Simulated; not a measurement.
## Electronic structure of AgCl in real space

Input

```
crystal:
  lattice:
    - [1.870909703, -5.5565952358, 0.0]
    - [1.870909703, 5.5565952358, 0.0]
    - [0.0, 0.0, 3.92403735]
  atoms:
    - { symbol: Ag, position: [0.3965554, 0.6034446, 0.75] }
    - { symbol: Ag, position: [0.6034446, 0.3965554, 0.25] }
    - { symbol: Cl, position: [0.86544873, 0.13455127, 0.25] }
    - { symbol: Cl, position: [0.13455127, 0.86544873, 0.75] }
kpoints:
  mp_grid: { grid: [9, 9, 8] }
  band_path:
    path:
      - [0.0, 0.0, 0.0]
      - [-0.5, 0.5, 0.0]
      - [-0.2783418463, 0.7216581537, 0.0]
      - [0.2783418463, 0.2783418463, 0.0]
      - [0.0, 0.0, 0.0]
      - [0.0, 0.0, 0.5]
      - [0.2783418463, 0.2783418463, 0.5]
      - [-0.2783418463, 0.7216581537, 0.5]
      - [-0.5, 0.5, 0.5]
    npoints: 14
scf:
  occupations: { method: fermi_dirac, width: 0.03 }
hamiltonian:
  xc: pbesol
  pseudopotentials: { kind: paw }
output:
  forces: true
  stress: true
  eigenvalues: true
  efg: { contact_densities: true }
  populations: true
  bader: true
  dos: { projected: true, de: 0.2, e_range: [-14, 8] }
  write_density: true
  write_potential: true
  elf: true
  volumetric_format: npy
```

Run with:

```sh
dft run input.yaml --threads 1 --pin off --max-ram 6144MiB --backend cpu --events-out ev --progress --plain --runs-dir out
```

Below, planes, directions and counts refer to the conventional cell (a = 3.74 Å, b = 11.11 Å, c = 3.92 Å, α = 90.00°, β = 90.00°, γ = 90.00°).

Space group Cmcm; a cell that goes back to a database of computed crystals (as listed there, or changed since), not necessarily the ambient phase; computed pressure about −3 GPa in this cell.

Level of theory: DFT, PBEsol, PAW with the program's default frozen-core files, scalar-relativistic.

In a PAW calculation such maps are meaningful between the atoms, not at the nuclei.

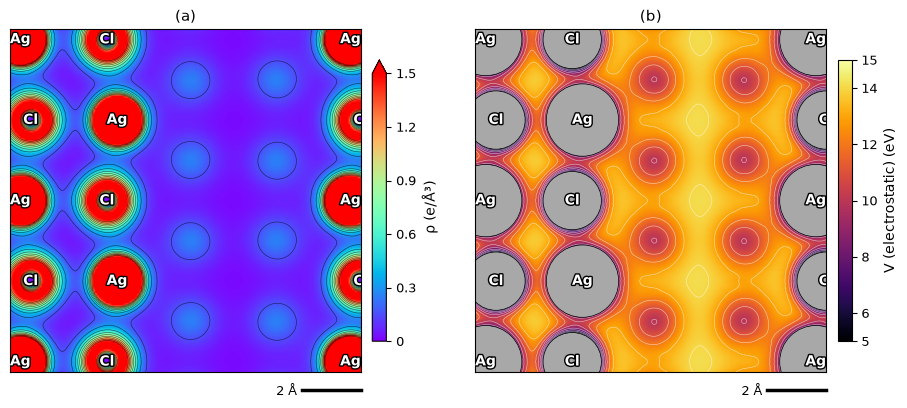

Figure 1. (a) valence charge density (pseudo); (b) electrostatic potential energy of an electron on the (101) plane of the conventional cell. Grey discs cover the atomic cores in the potential map.

Interpret the plot.

Answer. The plane passes through Ag and Cl nuclei. Ag–Cl (2.73 Å): ρ at the midpoint is about 0.25 e/Å³. Ag–Cl (2.91 Å): ρ is about 0.18 e/Å³ halfway. Between the atoms the lowest density in this plane is 0.02 e/Å³. Outside the cores the potential energy rises away from the atoms and is highest about 2.3 Å from the nearest atoms; its zero is arbitrary.

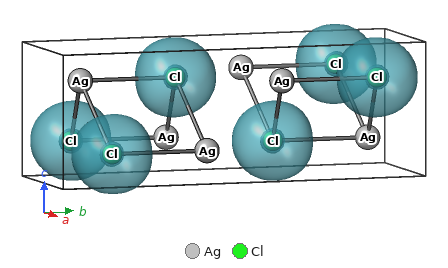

Figure 2. Isosurface of the electron localisation function at 0.65 (cyan), seen slightly off an axis. Core shells and regions of very low density are left out. Sticks mark near contacts.

Describe the localisation domains.

Answer. At this value the surface marks out four regions wrapped around Cl (the valence shell of each), counted in one cell of 8 atoms. Regions shared between cells count once. Profiles from the grid: Ag–Cl (2.73 Å): the ELF peaks at about 0.85 in the valence shell of Cl, 0.8 Å from its nucleus, and drops to about 0.10 between the two atoms (no localised pair shows between them). Ag–Cl (2.91 Å): the ELF is about 0.10 at the midpoint: no shared electron pair shows on this line.

Cost: the run behind this (4 atoms in its input) took 42 s of wall time on one thread of Intel Xeon Platinum 8375C (Ice Lake), with a peak memory of 0.6 GiB. The host was shared, so the time is rough. The program was a development build.
